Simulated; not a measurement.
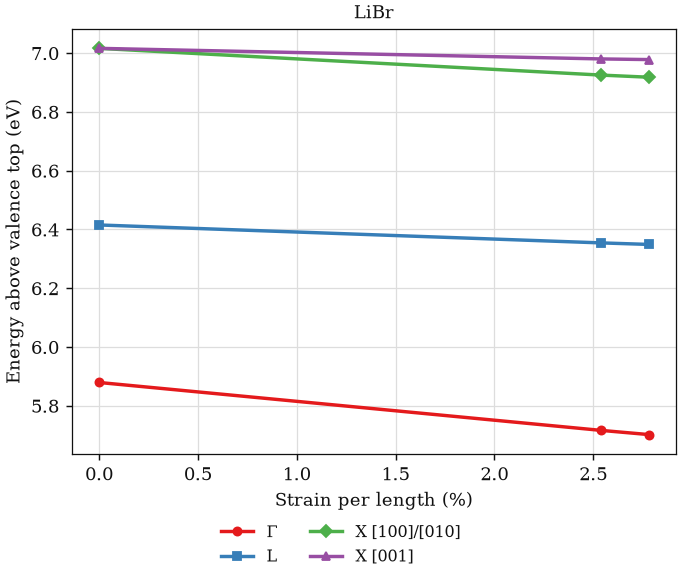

Lowest conduction level at each named k point, counted from the valence-band top at Γ.

System: rocksalt LiBr, space group Fm-3m, 2 atoms in the primitive cell, relaxed with r2SCAN; unstrained, cubic a = 5.479 Å. The cell is strained along z with the other two lengths held; symmetry fixes the atoms. Points keep the names of the unstrained cell; those that the strain makes unlike carry their directions on the cubic axes x, y, z. Computed with an electronic-structure code: r2SCAN, built-in PAW set, no spin polarisation, no spin-orbit coupling, 8×8×8 k mesh, 500 eV cutoff, fixed occupations.

### How does the strain split the X points of the conduction band?

Unstrained, the X points are equivalent. At +2.78 % the lowest conduction level is 6.92 eV at X [100]/[010] and 6.98 eV at X [001] above the valence top, a splitting of 0.06 eV, or 22 meV for each 1 % of strain on average.

### Which of these conduction levels is lowest, and does that change?

The lowest is the one at Γ, over the whole range, so among these points the gap stays direct.

The values:
| strain | Γ (eV) | L (eV) | X [100]/[010] (eV) | X [001] (eV) |
| --- | --- | --- | --- | --- |
| 0 % | 5.88 | 6.42 | 7.02 | 7.02 |
| +2.54 % | 5.72 | 6.35 | 6.93 | 6.98 |
| +2.78 % | 5.70 | 6.35 | 6.92 | 6.98 |

The strain splits the threefold valence top at Γ, and levels count from its highest part. Spin-orbit coupling is left out, which matters for Br. The PAW data sets were made with another functional. LDA, GGA and most meta-GGA functionals understate gaps. The usual form of LiBr is rocksalt.

Cost: 3 timed runs behind this (r2SCAN single point; inputs of 2 atoms) took 0.84 to 8.2 s of wall time each, on 4 threads of various Arm Neoverse and Intel Xeon processors. Launch command: `dft run input.yaml --threads 4 --pin off --max-ram 5529MiB --backend cpu --events-out ev --progress --plain --runs-dir out`. The hosts were shared, and the program was a development build.
